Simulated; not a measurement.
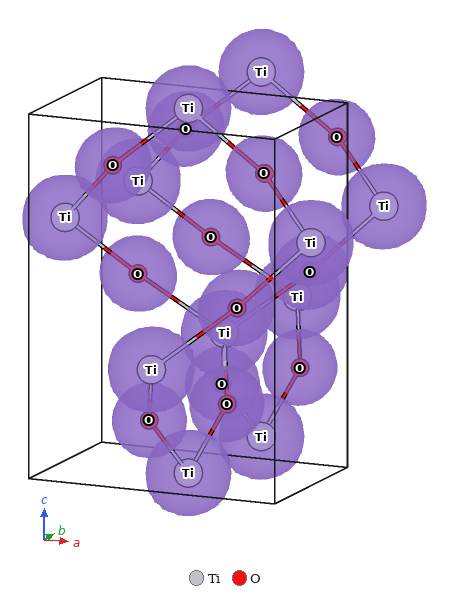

The picture shows: TiO₂. Isosurface of the valence charge density (pseudo) at 1.5 e/Å³ (purple), seen slightly off an axis. Sticks mark near contacts.

Space group P3₁21; a cell that goes back to a database of computed crystals (as listed there, or changed since), not necessarily the ambient phase.

All numbers below come from Kohn-Sham DFT of a periodic cell, RPBE, built-in PAW.

The density is the valence pseudo-density of a PAW calculation; it isn't the true density close to the nuclei.

Which contacts does the surface bridge?

Answer. At this value the density breaks into separate islands; it holds about 65 % of the electrons treated as valence (semicore included). It bridges none of the near contacts. It is pinched off along the shortest Ti–O (1.83 Å) contacts. On the grid the lowest density along these lines, outside the cores, is 0.96 e/Å³ (Ti–O, 1.83 Å).

The RPBE cell relaxation behind this (9 atoms in its input) took 3.1 min of wall time on 4 threads of Intel Xeon at 2.5 GHz (Skylake/Cascade Lake), with a peak memory of 0.62 GiB. The host was shared with other jobs. The program was a development build.
